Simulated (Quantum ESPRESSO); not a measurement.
Band-structure run of HgTe (part 1 of 2)

The run: band-structure run of HgTe (F-43m, 2 atoms in the cell). Method and program: Kohn-Sham DFT of a periodic cell, RPBE, PseudoDojo 0.4.1 SR PBE standard, no spin polarisation (Quantum ESPRESSO 7.5).

The structure derives from an entry of the Crystallography Open Database.

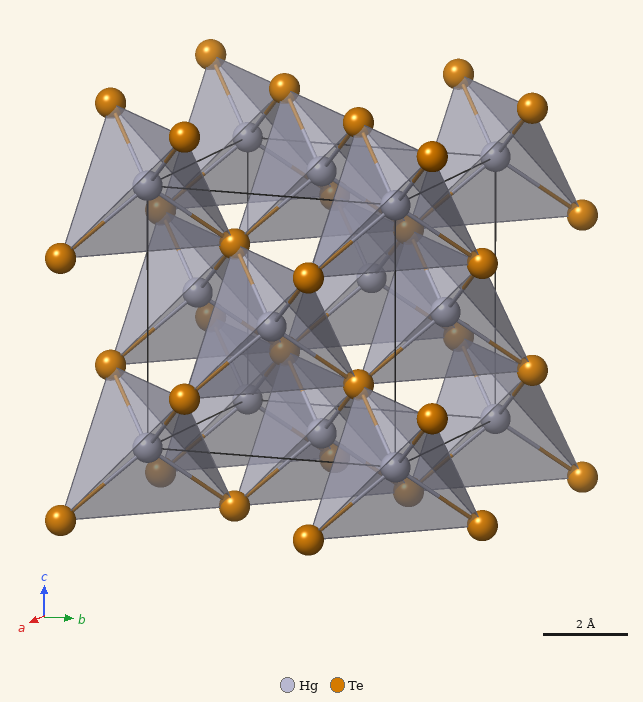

Fig. 1: The structure as given in the input (polyhedral view of the cell 4 times as large as that of the calculation, set on its symmetry axes, seen slightly off an axis; polyhedra are completed across the faces of the cell). An atom can appear more than once, as a periodic image.

### Key numbers

| quantity | value |
| --- | --- |
| outcome | converged |
| space group (tolerance 0.01 Å) | F-43m (216) |
| electrons treated | 36 |
| free energy | −7389.8980 eV |
| Fermi energy | 9.301 eV |
| gap on the k-point mesh | none (metallic) |
| pressure | 6.33 GPa |
| largest force (length of the vector) | under 0.001 eV/Å |
| hardware | 1 thread of AMD EPYC (Zen 3), 24 GiB of memory available, shared host |
| wall time | 81 s |
| peak memory | 0.18 GiB |

### Notes

Further notes kept with the run: potentials made for another functional. Points of doubt noted for this run: potentials made for another functional. Spin–orbit coupling is left out, which matters for Hg. The cell is under a pressure of 6.3 GPa at this level, so it is not at its equilibrium volume.

### Input
```
&CONTROL
  calculation = 'scf'
  prefix = 'pwscf'
  outdir = './tmp'
  pseudo_dir = './pseudo'
  tprnfor = .true.
  tstress = .true.
  disk_io = 'low'
/
&SYSTEM
  ibrav = 0
  A = 4.5459895
  nat = 2
  ntyp = 2
  ecutwfc = 80
  nbnd = 26
  input_dft = 'rpbe'
  occupations = 'smearing'
  smearing = 'fd'
  degauss = 0.00367493
/
&ELECTRONS
  conv_thr = 4d-10
  electron_maxstep = 120
  mixing_beta = 0.5
/
ATOMIC_SPECIES
Hg   200.5920 Hg.upf
Te   127.6000 Te.upf
CELL_PARAMETERS alat
   0.0000000000    0.7071067806    0.7071067806
   0.7071067806    0.0000000000    0.7071067806
   0.7071067806    0.7071067806    0.0000000000
ATOMIC_POSITIONS alat
Hg     0.0000000000    0.0000000000    0.0000000000
Te     1.0606601709    1.0606601709    1.0606601709
K_POINTS automatic
7 7 7 0 0 0
```

### File bands.in
```
&CONTROL
  calculation = 'bands'
  prefix = 'pwscf'
  outdir = './tmp'
  pseudo_dir = './pseudo'
  disk_io = 'low'
  verbosity = 'high'
/
&SYSTEM
  ibrav = 0
  A = 4.5459895
  nat = 2
  ntyp = 2
  ecutwfc = 80
  nbnd = 26
  input_dft = 'rpbe'
  occupations = 'smearing'
  smearing = 'fd'
  degauss = 0.00367493
/
&ELECTRONS
  conv_thr = 1d-08
  electron_maxstep = 120
  mixing_beta = 0.5
  diago_full_acc = .true.
/
ATOMIC_SPECIES
Hg   200.5920 Hg.upf
Te   127.6000 Te.upf
CELL_PARAMETERS alat
   0.0000000000    0.7071067806    0.7071067806
   0.7071067806    0.0000000000    0.7071067806
   0.7071067806    0.7071067806    0.0000000000
ATOMIC_POSITIONS alat
Hg     0.0000000000    0.0000000000    0.0000000000
Te     1.0606601709    1.0606601709    1.0606601709
K_POINTS crystal
60
 0.0000000000  0.0000000000  0.0000000000 1
 0.0625000000  0.0000000000  0.0625000000 1
 0.1250000000  0.0000000000  0.1250000000 1
 0.1875000000  0.0000000000  0.1875000000 1
 0.2500000000  0.0000000000  0.2500000000 1
 0.3125000000  0.0000000000  0.3125000000 1
 0.3750000000  0.0000000000  0.3750000000 1
 0.4375000000  0.0000000000  0.4375000000 1
 0.5000000000  0.0000000000  0.5000000000 1
 0.5000000000  0.0625000000  0.5625000000 1
 0.5000000000  0.1250000000  0.6250000000 1
 0.5000000000  0.1875000000  0.6875000000 1
 0.5000000000  0.2500000000  0.7500000000 1
 0.4375000000  0.3125000000  0.7500000000 1
 0.3750000000  0.3750000000  0.7500000000 1
 0.3375000000  0.3375000000  0.6750000000 1
 0.3000000000  0.3000000000  0.6000000000 1
 0.2625000000  0.2625000000  0.5250000000 1
 0.2250000000  0.2250000000  0.4500000000 1
 0.1875000000  0.1875000000  0.3750000000 1
 0.1500000000  0.1500000000  0.3000000000 1
 0.1125000000  0.1125000000  0.2250000000 1
 0.0750000000  0.0750000000  0.1500000000 1
 0.0375000000  0.0375000000  0.0750000000 1
 0.0000000000  0.0000000000  0.0000000000 1
 0.0625000000  0.0625000000  0.0625000000 1
 0.1250000000  0.1250000000  0.1250000000 1
 0.1875000000  0.1875000000  0.1875000000 1
 0.2500000000  0.2500000000  0.2500000000 1
 0.3125000000  0.3125000000  0.3125000000 1
 0.3750000000  0.3750000000  0.3750000000 1
 0.4375000000  0.4375000000  0.4375000000 1
 0.5000000000  0.5000000000  0.5000000000 1
 0.5250000000  0.4500000000  0.5250000000 1
 0.5500000000  0.4000000000  0.5500000000 1
 0.5750000000  0.3500000000  0.5750000000 1
 0.6000000000  0.3000000000  0.6000000000 1
 0.6250000000  0.2500000000  0.6250000000 1
 0.5833333333  0.2500000000  0.6666666667 1
 0.5416666667  0.2500000000  0.7083333333 1
 0.5000000000  0.2500000000  0.7500000000 1
 0.5000000000  0.2857142857  0.7142857143 1
 0.5000000000  0.3214285714  0.6785714286 1
 0.5000000000  0.3571428571  0.6428571429 1
 0.5000000000  0.3928571429  0.6071428571 1
 0.5000000000  0.4285714286  0.5714285714 1
 0.5000000000  0.4642857143  0.5357142857 1
 0.5000000000  0.5000000000  0.5000000000 1
 0.4821428571  0.4821428571  0.5357142857 1
 0.4642857143  0.4642857143  0.5714285714 1
 0.4464285714  0.4464285714  0.6071428571 1
 0.4285714286  0.4285714286  0.6428571429 1
 0.4107142857  0.4107142857  0.6785714286 1
 0.3928571429  0.3928571429  0.7142857143 1
 0.3750000000  0.3750000000  0.7500000000 1
 0.6250000000  0.2500000000  0.6250000000 1
 0.5937500000  0.1875000000  0.5937500000 1
 0.5625000000  0.1250000000  0.5625000000 1
 0.5312500000  0.0625000000  0.5312500000 1
 0.5000000000  0.0000000000  0.5000000000 1
```

Run as:
```bash
OMP_NUM_THREADS=1 pw.x -in pw.in > pw.out
OMP_NUM_THREADS=1 pw.x -in bands.in > bands.out
```

### Output
```
This program is part of the open-source Quantum ESPRESSO suite
     for quantum simulation of materials; please cite
         "P. Giannozzi et al., J. Phys.:Condens. Matter 21 395502 (2009);
         "P. Giannozzi et al., J. Phys.:Condens. Matter 29 465901 (2017);
         "P. Giannozzi et al., J. Chem. Phys. 152 154105 (2020);
          URL
     in publications or presentations arising from this work. More details at

     IMPORTANT: XC functional enforced from input :
     Exchange-correlation= RPBE
                           (   1   4  44   4   0   0   0)
     Any further DFT definition will be discarded
     Please, verify this is what you really want

     Message from routine setup:
     using ibrav=0 with symmetry is DISCOURAGED, use correct ibrav instead

     G-vector sticks info
     --------------------
     sticks:   dense  smooth     PW     G-vecs:    dense   smooth      PW
     Sum        1639    1639    463                43599    43599    6615

     Using Slab Decomposition

     bravais-lattice index     =            0
     lattice parameter (alat)  =       8.5907  a.u.
     unit-cell volume          =     448.2981 (a.u.)^3
     number of atoms/cell      =            2
     number of atomic types    =            2
     number of electrons       =        36.00
     number of Kohn-Sham states=           26
     kinetic-energy cutoff     =      80.0000  Ry
     charge density cutoff     =     320.0000  Ry
     scf convergence threshold =      4.0E-10
     mixing beta               =       0.5000
     number of iterations used =            8  plain     mixing
     Exchange-correlation= RPBE
                           (   1   4  44   4   0   0   0)

     celldm(1)=   8.590675  celldm(2)=   0.000000  celldm(3)=   0.000000
     celldm(4)=   0.000000  celldm(5)=   0.000000  celldm(6)=   0.000000

     crystal axes: (cart. coord. in units of alat)
               a(1) = (   0.000000   0.707107   0.707107 )
               a(2) = (   0.707107   0.000000   0.707107 )
               a(3) = (   0.707107   0.707107   0.000000 )

     reciprocal axes: (cart. coord. in units 2 pi/alat)
               b(1) = ( -0.707107  0.707107  0.707107 )
               b(2) = (  0.707107 -0.707107  0.707107 )
               b(3) = (  0.707107  0.707107 -0.707107 )

     PseudoPot. # 1 for Hg read from file:
     Hg.upf
     Pseudo is Norm-conserving + core correction, Zval = 20.0
     Generated using ONCVPSP code by D. R. Hamann
     Using radial grid of 1262 points,  7 beta functions with:
                l(1) =   0
                l(2) =   0
                l(3) =   1
                l(4) =   1
                l(5) =   2
                l(6) =   2
                l(7) =   3

     PseudoPot. # 2 for Te read from file:
     Te.upf
     Pseudo is Norm-conserving + core correction, Zval = 16.0
     Generated using ONCVPSP code by D. R. Hamann
     Using radial grid of 1294 points,  6 beta functions with:
                l(1) =   0
                l(2) =   0
                l(3) =   1
                l(4) =   1
                l(5) =   2
                l(6) =   2

     atomic species   valence    mass     pseudopotential
     Hg               20.00   200.59200     Hg( 1.00)
     Te               16.00   127.60000     Te( 1.00)

     24 Sym. Ops. (no inversion) found

   Cartesian axes

     site n.     atom                  positions (alat units)
         1        Hg     tau(   1) = (   0.0000000   0.0000000   0.0000000  )
         2        Te     tau(   2) = (   1.0606602   1.0606602   1.0606602  )

     number of k points=    20  Fermi-Dirac smearing, width (Ry)=  0.0037
                       cart. coord. in units 2pi/alat
        k(    1) = (   0.0000000   0.0000000   0.0000000), wk =   0.0058309
        k(    2) = (   0.1010153   0.1010153  -0.1010153), wk =   0.0466472
        k(    3) = (   0.2020305   0.2020305  -0.2020305), wk =   0.0466472
        k(    4) = (   0.3030458   0.3030458  -0.3030458), wk =   0.0466472
        k(    5) = (   0.2020305   0.0000000  -0.0000000), wk =   0.0349854
        k(    6) = (   0.3030458   0.1010153  -0.1010153), wk =   0.1399417
        k(    7) = (   0.4040610   0.2020305  -0.2020305), wk =   0.1399417
        k(    8) = (  -0.2020305  -0.4040610   0.4040610), wk =   0.1399417
        k(    9) = (  -0.1010153  -0.3030458   0.3030458), wk =   0.1399417
        k(   10) = (  -0.0000000  -0.2020305   0.2020305), wk =   0.0699708
        k(   11) = (   0.4040610   0.0000000  -0.0000000), wk =   0.0349854
        k(   12) = (   0.5050763   0.1010153  -0.1010153), wk =   0.1399417
        k(   13) = (  -0.1010153  -0.5050763   0.5050763), wk =   0.1399417
        k(   14) = (  -0.0000000  -0.4040610   0.4040610), wk =   0.0699708
        k(   15) = (   0.6060915  -0.0000000   0.0000000), wk =   0.0349854
        k(   16) = (  -0.0000000  -0.6060915   0.6060915), wk =   0.0699708
        k(   17) = (   0.4040610   0.2020305   0.0000000), wk =   0.1399417
        k(   18) = (  -0.2020305  -0.4040610   0.6060915), wk =   0.2798834
        k(   19) = (  -0.1010153  -0.5050763   0.7071068), wk =   0.1399417
        k(   20) = (  -0.0000000  -0.4040610   0.6060915), wk =   0.1399417

     Dense  grid:    43599 G-vectors     FFT dimensions: (  50,  50,  50)

     Initial potential from superposition of free atoms

     starting charge      35.9997, renormalised to      36.0000
     Starting wfcs are   19 randomized atomic wfcs +    7 random wfcs

     Self-consistent Calculation

     iteration #  1     ecut=    80.00 Ry     beta= 0.50
     Davidson diagonalization with overlap
     ethr =  1.00E-02,  avg # of iterations =  6.0

     Threshold (ethr) on eigenvalues was too large:
     Diagonalizing with lowered threshold

     Davidson diagonalization with overlap
     ethr =  1.28E-04,  avg # of iterations =  4.4

     total energy              =    -543.13366257 Ry
     estimated scf accuracy    <       0.04651625 Ry

     iteration #  2     ecut=    80.00 Ry     beta= 0.50
     Davidson diagonalization with overlap
     ethr =  1.29E-04,  avg # of iterations =  2.0

     total energy              =    -543.14623204 Ry
     estimated scf accuracy    <       0.00655287 Ry

     iteration #  3     ecut=    80.00 Ry     beta= 0.50
     Davidson diagonalization with overlap
     ethr =  1.82E-05,  avg # of iterations =  2.8

     total energy              =    -543.14742404 Ry
     estimated scf accuracy    <       0.00069942 Ry

     iteration #  4     ecut=    80.00 Ry     beta= 0.50
     Davidson diagonalization with overlap
     ethr =  1.94E-06,  avg # of iterations =  3.8
```
